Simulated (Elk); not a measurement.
MnAu: optical-spectrum calculation (part 2 of 2)

MnAu (Pm-3m, 2 atoms in the cell); DFT, PBE, all-electron APW+lo, Dirac cores, scalar-relativistic bands with second-variational spin-orbit coupling (Elk 11.2.3 (patched build)); R·Gmax 8, 9×9×9 k-mesh. The structure derives from a Materials Project entry. It belongs to a series of runs on one base structure; here: absorption at the Mn L2,3 edge.

Geometry of the input (Å; fractional positions):
```
3.2078  0.0000  0.0000
0.0000  3.2078  0.0000
0.0000  0.0000  3.2078
Mn 0.5000  0.5000  0.5000
Au 0.0000  0.0000  0.0000
```

## INFO.OUT, continued
```
Energies :
 Fermi                       :     0.15467977299883
 sum of occupied eigenvalues :     -12397.484173663
 electron kinetic            :      23048.324778818
 core electron kinetic       :      21731.949442470
 Coulomb                     :     -42838.160987282
 Coulomb potential           :     -34931.817479548
 nuclear-nuclear             :     -1868.1406934128
 electron-nuclear            :     -47050.310170777
 Hartree                     :      6080.2898769086
 Madelung                    :     -25372.252247508
 xc potential                :     -513.85670753638
 xc effective B-field        :    -0.14324186772949
 external B-field            :      0.0000000000000
 exchange                    :     -411.36756897055
 correlation                 :     -5.9913560093393
 electron entropic           :    -0.27722546352603E-01
 total energy                :     -20207.222855990
 (external B-field energy excluded from total)

Charges :
 core                        :    52.00000000
 valence                     :    52.00000000
 interstitial                :    3.220036356
 muffin-tins (core leakage)
  species : 1 (Mn)
   atom 1                    :    24.24953402     ( -0.1033398798E-06)
  species : 2 (Au)
   atom 1                    :    76.53042962     (  0.3188874893E-03)
 total in muffin-tins        :    100.7799636
 total calculated charge     :    103.9991933
 total charge                :    104.0000000
 error                       :   0.8066599335E-03

Moments :
 interstitial                :   0.5862289923E-01
 muffin-tins
  species : 1 (Mn)
   atom 1                    :    2.735804768
  species : 2 (Au)
   atom 1                    :   0.2550669915
 total in muffin-tins        :    2.990871759
 total moment                :    3.049494659

RMS change in Kohn-Sham potential (target) :    2.465089563     (  0.1000000000E-05)
Absolute change in total energy (target)   :    1.064844298     (  0.1000000000E-04)

[... loops left out ...]

┌──────────────────┐
│ Loop number : 19 │
└──────────────────┘

Energies :
 Fermi                       :     0.32193742872059
 sum of occupied eigenvalues :     -12389.681771800
 electron kinetic            :      23060.124063876
 core electron kinetic       :      21732.902682365
 Coulomb                     :     -42848.856026589
 Coulomb potential           :     -34903.534827891
 nuclear-nuclear             :     -1868.1406934128
 electron-nuclear            :     -47100.362411172
 Hartree                     :      6119.6470779963
 Madelung                    :     -25397.088612643
 xc potential                :     -545.99723434156
 xc effective B-field        :    -0.27383743204437
 external B-field            :      0.0000000000000
 exchange                    :     -411.86291346286
 correlation                 :     -5.9873757589426
 electron entropic           :    -0.12557589453491E-01
 total energy                :     -20206.594809524
 (external B-field energy excluded from total)

Charges :
 core                        :    52.00000000
 valence                     :    52.00000000
 interstitial                :    2.921055806
 muffin-tins (core leakage)
  species : 1 (Mn)
   atom 1                    :    23.27978897     ( -0.1033397972E-06)
  species : 2 (Au)
   atom 1                    :    77.79915522     (  0.2853432707E-03)
 total in muffin-tins        :    101.0789442
 total calculated charge     :    103.9993070
 total charge                :    104.0000000
 error                       :   0.6929915752E-03

Moments :
 interstitial                :   0.1947594422
 muffin-tins
  species : 1 (Mn)
   atom 1                    :    3.748740262
  species : 2 (Au)
   atom 1                    :   0.8043172501E-01
 total in muffin-tins        :    3.829171987
 total moment                :    4.023931430

RMS change in Kohn-Sham potential (target) :   0.3346020235E-06 (  0.1000000000E-05)
Absolute change in total energy (target)   :   0.1602616976E-05 (  0.1000000000E-04)

Convergence targets achieved

┌──────────────────┐
│ Loop number : 20 │
└──────────────────┘

Energies :
 Fermi                       :     0.32193732439442
 sum of occupied eigenvalues :     -12389.681777130
 electron kinetic            :      23060.124063426
 core electron kinetic       :      21732.902683062
 Coulomb                     :     -42848.856029488
 Coulomb potential           :     -34903.534837281
 nuclear-nuclear             :     -1868.1406934128
 electron-nuclear            :     -47100.362407736
 Hartree                     :      6119.6470716612
 Madelung                    :     -25397.088610847
 xc potential                :     -545.99722986056
 xc effective B-field        :    -0.27383742457825
 external B-field            :      0.0000000000000
 exchange                    :     -411.86291373709
 correlation                 :     -5.9873757671850
 electron entropic           :    -0.12557607196231E-01
 total energy                :     -20206.594813173
 (external B-field energy excluded from total)

Charges :
 core                        :    52.00000000
 valence                     :    52.00000000
 interstitial                :    2.921055815
 muffin-tins (core leakage)
  species : 1 (Mn)
   atom 1                    :    23.27978934     ( -0.1033397732E-06)
  species : 2 (Au)
   atom 1                    :    77.79915485     (  0.2853432935E-03)
 total in muffin-tins        :    101.0789442
 total calculated charge     :    103.9993070
 total charge                :    104.0000000
 error                       :   0.6929911417E-03

Moments :
 interstitial                :   0.1947575810
 muffin-tins
  species : 1 (Mn)
   atom 1                    :    3.748740188
  species : 2 (Au)
   atom 1                    :   0.8043170470E-01
 total in muffin-tins        :    3.829171893
 total moment                :    4.023929474

┌──────────────────────────────┐
│ Self-consistent loop stopped │
└──────────────────────────────┘

Warning : the lowest level lies among the core levels :   -22.84248966      -3.578894417

Warning : core states of species 2 leak from the muffin-tin :   0.2853432935E-03

Warning : degenerate sets left as the solver has them : 105

Wrote STATE.OUT
```

## File LINENGY.OUT
```
Species : 1 (Mn), atom : 1
 APW functions :
  l = 0, energy derivative = 0 :   0.1500000000
  l = 1, energy derivative = 0 :   0.1500000000
  l = 2, energy derivative = 0 :   0.1500000000
  l = 3, energy derivative = 0 :   0.1500000000
  l = 4, energy derivative = 0 :   0.1500000000
  l = 5, energy derivative = 0 :   0.1500000000
  l = 6, energy derivative = 0 :   0.1500000000
  l = 7, energy derivative = 0 :   0.1500000000
  l = 8, energy derivative = 0 :   0.1500000000
  l = 9, energy derivative = 0 :   0.1500000000
  l = 10, energy derivative = 0 :   0.1500000000
 local-orbital functions :
  l.o. = 1, l = 0, energy derivative = 0 :   0.1500000000
  l.o. = 1, l = 0, energy derivative = 1 :   0.1500000000
  l.o. = 2, l = 1, energy derivative = 0 :   0.1500000000
  l.o. = 2, l = 1, energy derivative = 1 :   0.1500000000
  l.o. = 3, l = 2, energy derivative = 0 :   0.1500000000
  l.o. = 3, l = 2, energy derivative = 1 :   0.1500000000
  l.o. = 4, l = 0, energy derivative = 0 :   0.1500000000
  l.o. = 4, l = 0, energy derivative = 0 :   -2.588970631
  l.o. = 5, l = 1, energy derivative = 0 :   0.1500000000
  l.o. = 5, l = 1, energy derivative = 0 :   -1.440753003
  l.o. = 6, l = 2, energy derivative = 0 :   0.1500000000
  l.o. = 6, l = 2, energy derivative = 0 :   0.3451204842
  l.o. = 7, l = 1, energy derivative = 0 :   0.1500000000
  l.o. = 7, l = 1, energy derivative = 0 :   -22.58031549
  l.o. = 8, l = 1, energy derivative = 0 :   0.1500000000
  l.o. = 8, l = 1, energy derivative = 1 :   0.1500000000
  l.o. = 8, l = 1, energy derivative = 2 :   0.1500000000
  l.o. = 9, l = 2, energy derivative = 0 :   0.1500000000
  l.o. = 9, l = 2, energy derivative = 1 :   0.1500000000
  l.o. = 9, l = 2, energy derivative = 2 :   0.1500000000

Species : 2 (Au), atom : 1
 APW functions :
  l = 0, energy derivative = 0 :   0.1500000000
  l = 1, energy derivative = 0 :   0.1500000000
  l = 2, energy derivative = 0 :   0.1500000000
  l = 3, energy derivative = 0 :   0.1500000000
  l = 4, energy derivative = 0 :   0.1500000000
  l = 5, energy derivative = 0 :   0.1500000000
  l = 6, energy derivative = 0 :   0.1500000000
  l = 7, energy derivative = 0 :   0.1500000000
  l = 8, energy derivative = 0 :   0.1500000000
  l = 9, energy derivative = 0 :   0.1500000000
  l = 10, energy derivative = 0 :   0.1500000000
 local-orbital functions :
  l.o. = 1, l = 0, energy derivative = 0 :   0.1500000000
  l.o. = 1, l = 0, energy derivative = 1 :   0.1500000000
  l.o. = 2, l = 1, energy derivative = 0 :   0.1500000000
  l.o. = 2, l = 1, energy derivative = 1 :   0.1500000000
  l.o. = 3, l = 2, energy derivative = 0 :   0.1500000000
  l.o. = 3, l = 2, energy derivative = 1 :   0.1500000000
  l.o. = 4, l = 3, energy derivative = 0 :   0.1500000000
  l.o. = 4, l = 3, energy derivative = 1 :   0.1500000000
  l.o. = 5, l = 3, energy derivative = 0 :   0.1500000000
  l.o. = 5, l = 3, energy derivative = 0 :   -2.588769909
  l.o. = 6, l = 1, energy derivative = 0 :   0.1500000000
  l.o. = 6, l = 1, energy derivative = 0 :   -1.789736425
  l.o. = 7, l = 2, energy derivative = 0 :   0.1500000000
  l.o. = 7, l = 2, energy derivative = 0 :   0.1994010153
  l.o. = 8, l = 3, energy derivative = 0 :   0.1500000000
  l.o. = 8, l = 3, energy derivative = 1 :   0.1500000000
  l.o. = 8, l = 3, energy derivative = 2 :   0.1500000000
```

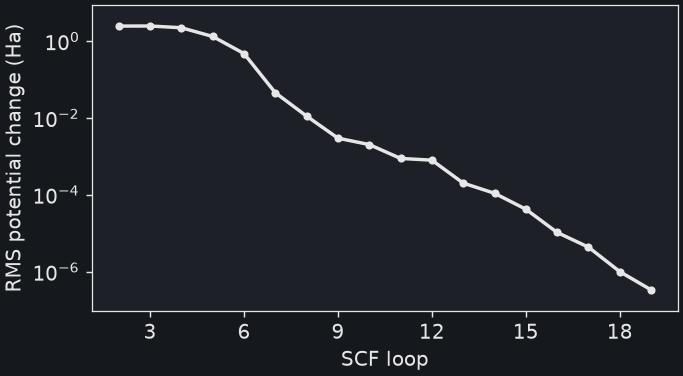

Fig. 1: Convergence of the self-consistent field: RMS potential change against the SCF loop. The residual falls almost steadily, with no more than small rises.

## Key numbers

```csv
quantity,value
outcome,converged
space group (tolerance 0.01 Å),Pm-3m (221)
total energy,−20206.594813 hartree
Fermi energy,0.321937 hartree
hardware,"1 thread of Arm Neoverse V1, 24 GiB of memory available, shared host"
wall time,9.5 min
peak memory,0.22 GiB
```

## Remarks

The electronic state found may not be the lowest one. The program warns: spin-orbit splittings by the second variation are low, by 9 per cent in xenon's p shell and 22 in radon's: local-orbitals by j (lorbdm 7 and 8, zora) mend levels alone; the lowest level lies among the core levels :   -22.84248966      -3.578894417 is it the species file's wish, or a core state in the basis a second time?; core states of species 2 leak from the muffin-tin; degenerate sets left as the solver has them.
